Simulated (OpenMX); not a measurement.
**Energy of TlBiSe₂ along an even scaling of the cell**

System: TlBiSe₂ (R-3m, 4 atoms in the cell).
Method: Kohn-Sham DFT of a periodic cell, LDA, OpenMX 2013 LDA set, no spin polarisation (OpenMX 3.8.5).

The 7 runs differ only in the geometry, by an even scaling of the cell at fixed fractional positions. The structure derives from a Materials Project entry.

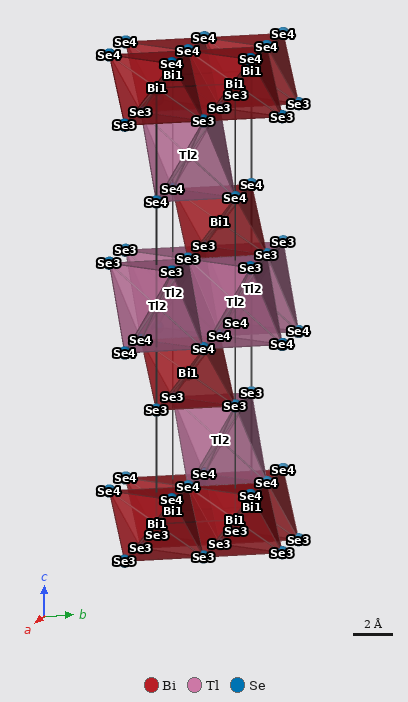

Figure 1. The structure of run 4 (polyhedral view of the cell 3 times as large as that of the calculation, set on its symmetry axes, seen slightly off an axis; polyhedra are completed across the faces of the cell; atoms are numbered from 1 in the order of the input).

## Input of run 4
```
System.CurrrentDirectory             ./
System.Name                          TlBiSe2
DATA.PATH                            ./DFT_DATA13
level.of.stdout                      1
level.of.fileout                     0
Species.Number                       3
<Definition.of.Atomic.Species
  Bi  Bi8.0-s3p2d2f1         Bi_CA13
  Tl  Tl8.0-s3p2d2f1         Tl_CA13
  Se  Se7.0-s3p2d2           Se_CA13
Definition.of.Atomic.Species>

Atoms.Number                         4
Atoms.SpeciesAndCoordinates.Unit     FRAC
<Atoms.SpeciesAndCoordinates
    1  Bi    0.0000000000    0.0000000000    0.0000000000   7.500  7.500
    2  Tl    0.5000000000    0.5000000000    0.5000000000   9.500  9.500
    3  Se    0.2611963700    0.2611963700    0.2611963700   3.000  3.000
    4  Se    0.7388036300    0.7388036300    0.7388036300   3.000  3.000
Atoms.SpeciesAndCoordinates>

Atoms.UnitVectors.Unit               Ang
<Atoms.UnitVectors
     2.1411642013    1.2362017280    7.5849806900
    -2.1411642013    1.2362017280    7.5849806900
     0.0000000000   -2.4724034560    7.5849806900
Atoms.UnitVectors>

scf.XcType                           LDA
scf.SpinPolarization                 off
scf.ElectronicTemperature            580.226
scf.energycutoff                     500.0
scf.maxIter                          100
scf.EigenvalueSolver                 band
scf.Kgrid                            7 7 7
scf.Mixing.Type                      rmm-diisk
scf.Init.Mixing.Weight               0.05
scf.Min.Mixing.Weight                0.001
scf.Max.Mixing.Weight                0.3
scf.Mixing.History                   25
scf.Mixing.StartPulay                8
scf.criterion                        1.0e-8
scf.stress.tensor                    on
MD.Type                              nomd
Band.dispersion                      on
Band.Nkpath                          9
<Band.kpath
    9   0.000000  0.000000  0.000000    0.500000  0.000000  0.000000  G L
    6   0.500000  0.000000  0.000000    0.500000  0.184375 -0.184375  L B1
   10   0.815625  0.500000  0.184375    0.500000  0.500000  0.500000  B Z
    5   0.500000  0.500000  0.500000    0.000000  0.000000  0.000000  Z G
   11   0.000000  0.000000  0.000000    0.342188  0.000000 -0.342188  G X
    5   0.657812  0.342188  0.000000    0.500000  0.500000  0.000000  Q F
    4   0.500000  0.500000  0.000000    0.657812  0.657812  0.184375  F P1
    9   0.657812  0.657812  0.184375    0.500000  0.500000  0.500000  P1 Z
    4   0.500000  0.000000  0.000000    0.815625  0.342188  0.342188  L P
Band.kpath>
```

Command:
```bash
openmx TlBiSe2.dat -nt 1 > TlBiSe2.std
```

Lattice vectors (Å) and fractional positions of run 4:
```
   2.141164    1.236202    7.584981
  -2.141164    1.236202    7.584981
   0.000000   -2.472403    7.584981
Bi  0.000000  0.000000  0.000000
Tl  0.500000  0.500000  0.500000
Se  0.261196  0.261196  0.261196
Se  0.738804  0.738804  0.738804
```

Run 3 has the same physical settings and fractional positions; its lattice vectors (Å) are:
```
   2.126794    1.227905    7.534073
  -2.126794    1.227905    7.534073
   0.000000   -2.455810    7.534073
```

## Results, with one run withheld

| run | volume per atom (Å³) | free energy per atom, from the lowest run given (meV) | gap on the mesh (eV) |
| --- | --- | --- | --- |
| 1 | 28.308 | 0.02 | 0.13 |
| 2 | 28.911 | 0.00 | 0.07 |
| 3 | 29.513 | ? | ? |
| 4 | 30.115 | 11.66 | 0.02 |
| 5 | 30.717 | 22.50 | 0.06 |
| 6 | 31.320 | 36.26 | 0.10 |
| 7 | 31.922 | 52.55 | 0.14 |

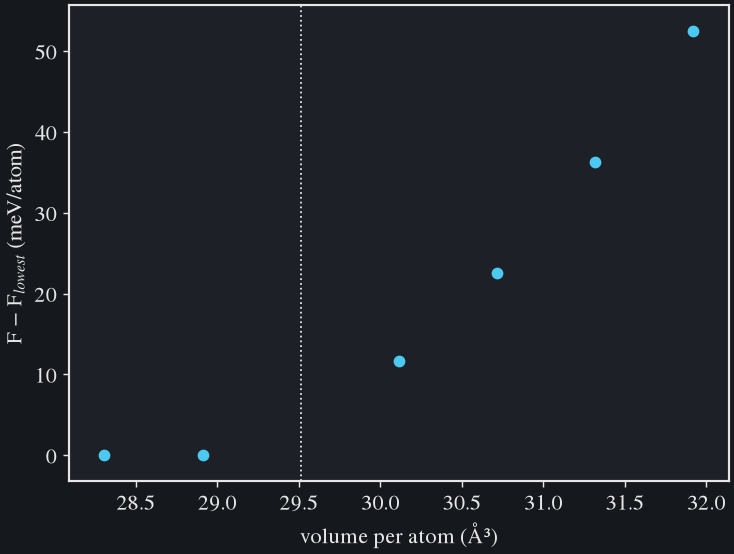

Figure 2. Free energy per atom of the runs given; the dotted line marks run 3.

Estimate the energy of run 3 from the others.

A cubic polynomial in V^(−2/3) (the Birch–Murnaghan form), fitted to the 6 runs given, misses them by at most 0.01 meV per atom. With x = V^(−2/3) − 0.10318 Å⁻², it reads F = 12.554 − 6998.5 x + 9.2938e+05 x² + 1.8186e+06 x³ (meV per atom). At run 3 it gives 4.03 meV per atom, and the run itself gives 3.99. The fit has its minimum at 28.609 Å³ per atom, where V d²F/dV² gives 54 GPa. Cell shape and fractional positions are held, so this is the stiffness under even scaling; the relaxed bulk modulus wasn't computed. The gap on the mesh lies between 0.02 eV (run 4) and 0.14 eV (run 7); run 3 has 0.03 eV. These are gaps of this functional on this mesh, which can miss the band edges; they aren't the measured gap.

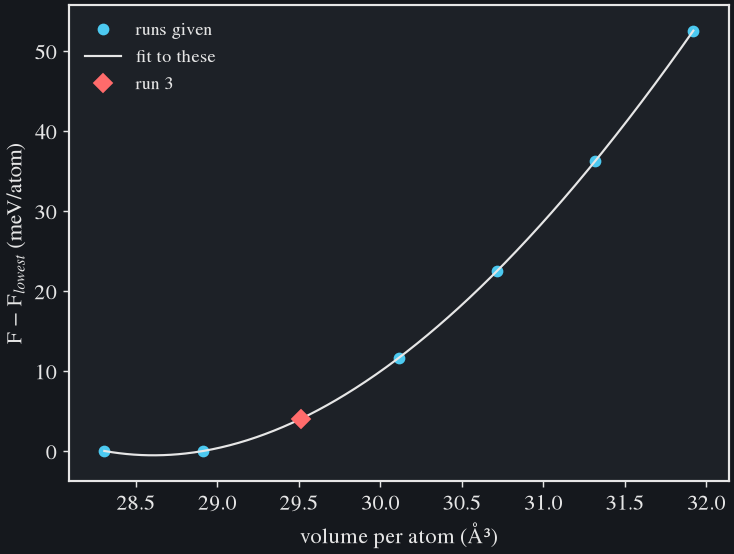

Figure 3. The fit and the withheld run.

## Some lines of the output (run 3)
```
[...]
  Cell_Volume =    796.650132855067 (Bohr^3)
        Total energy (Hartree) at MD = 1
   kloop=0
   kloop=1
   kloop=171
```

Notes: Points of doubt noted for this run: few d functions beyond semicore. Spin–orbit coupling is left out, which matters for Bi and Tl. With a small basis of atomic orbitals these values can differ much from converged plane-wave results.

Wall times with 4 atoms in the input: LDA band structure, 4.6 min; LDA single point (6 runs), 4.5 to 6.5 min each. They ran on one thread of AMD EPYC 7R43 (Zen 3). Each time covers all that its run computed. The hosts were shared with other jobs.
